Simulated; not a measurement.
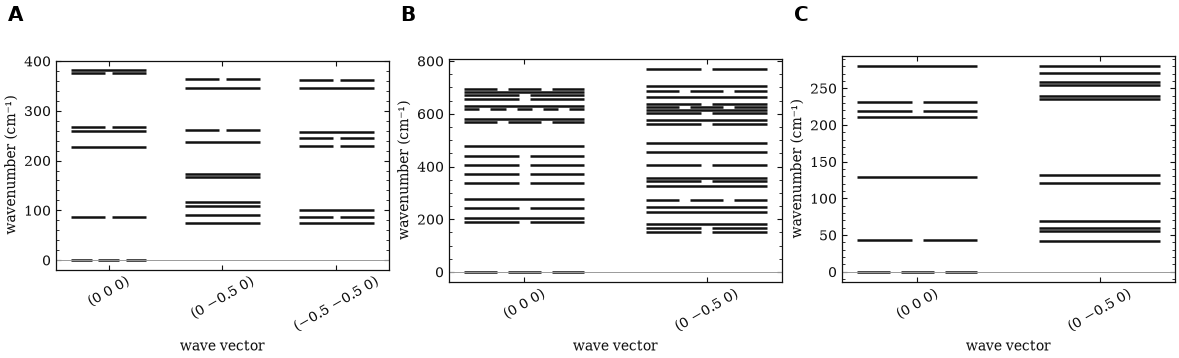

Each panel shows the phonon frequencies at several wave vectors (in fractions of the reciprocal vectors of the given cell) for one of these solids: Al₂GaN₃, P31m (No. 157), 11.0 Å³/atom; CdS, P6_3mc (No. 186), 26.0 Å³/atom; SiGe₃, P-4m2 (No. 115), 22.9 Å³/atom.

Calculation: harmonic phonon frequencies at the irreducible points of a q mesh with atoms at rest in the given cell, q in fractions of the reciprocal cell vectors, no long-range term at q = 0, imaginary frequencies are negative, the first points where there are many; plane waves with PAW datasets. Level: PBE, no spin polarisation.

Which panel belongs to which solid?

A is SiGe₃ (modes from 0.0 to 381.9 cm⁻¹); B is Al₂GaN₃ (modes from 0.0 to 778.4 cm⁻¹); C is CdS (modes from 0.0 to 280.2 cm⁻¹).

For CdS, limits of the calculation: response not fully shown to be converged on the k mesh.

For SiGe₃, limits of the calculation: a crossing between the sampled k points may be missed; levels loosely converged.

Run times: 3 timed runs behind this (PBE phonon) needed 8.4 to 40 min of wall time each, on 1 to 4 threads of Intel Xeon 6975P-C (Granite Rapids) or Intel Xeon at 2.5 GHz (Skylake/Cascade Lake). The hosts were shared with other jobs. The program was a development build.
